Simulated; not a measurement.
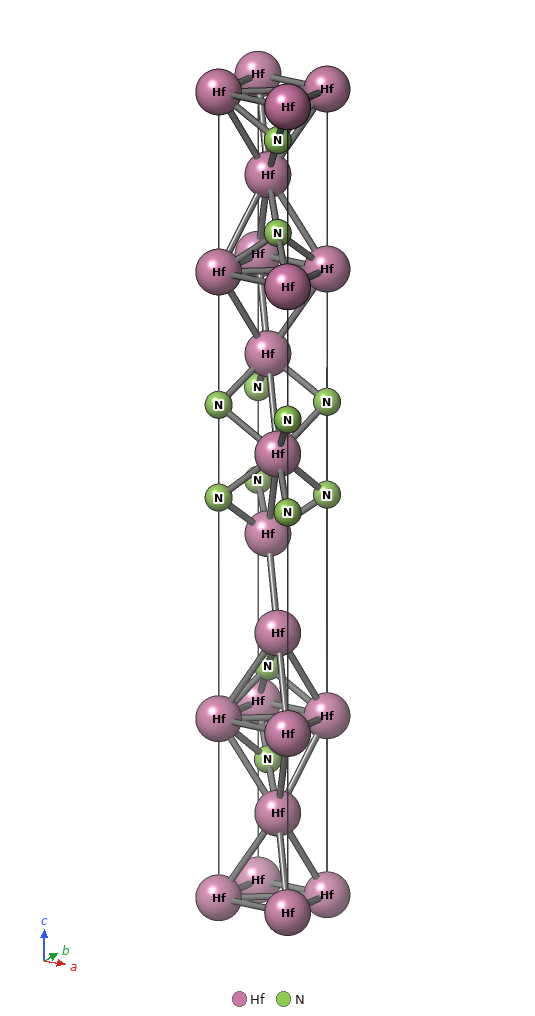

The figure gives a ball-and-stick picture of the atoms, viewed slightly off an axis. Thin lines show the conventional unit cell, with boundary atoms drawn in all their periodic places. Cell: a = 3.16 Å, b = 3.16 Å, c = 23.60 Å, α = 90.00°, β = 90.00°, γ = 120.00°.

The structure comes from a structure listed in the Materials Project. Earlier steps of the study may have refined or changed the cell and positions. It was the input of a calculation with the program.

> Describe the arrangement of the atoms.

The formula is Hf₃N₂. The structure has R3m (No. 160) symmetry and a rhombohedral (trigonal R) lattice. Cell content 9 Hf, 6 N; Z = 3. Coordination numbers (contacts within bonding distance): Hf 15 to 18 (mean 16.0) and N 6.

Method: DFT PBEsol, scalar-relativistic, plane waves, PAW; a plane-wave cutoff of 420 eV, k-points about 0.19 Å⁻¹ apart, Gaussian smearing of 0.1 eV, no spin polarisation.

> How large a gap does the method give, if there is one?

No gap: in this calculation bands cross the Fermi level.

> How are the electrons shared out in a Bader analysis?

Hf +0.95 to +1.77 e; N -1.83 e.

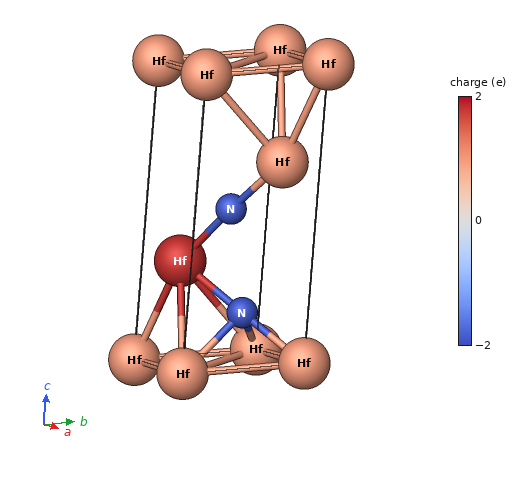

The atoms coloured by those charges. The run's cell of 5 atoms is drawn in a reduced setting, so axes and origin can differ from the first picture.

> Does the calculation find this structure at rest?

Yes. All forces vanish to within 0.01 eV/Å. The pressure is 0.0 GPa, close to zero.

Cost: a run of the PBEsol single point behind this (5 atoms in its input) needed 4.9 min of wall time on one thread of Intel Xeon Platinum 8259CL (Skylake/Cascade Lake), with a peak memory of 1.4 GiB. Command: `dft run input.yaml --threads 1 --pin off --max-ram 2560MiB --backend cpu --events-out ev --progress --plain --runs-dir out`. The host was shared, so the time is rough. The program was a development build.
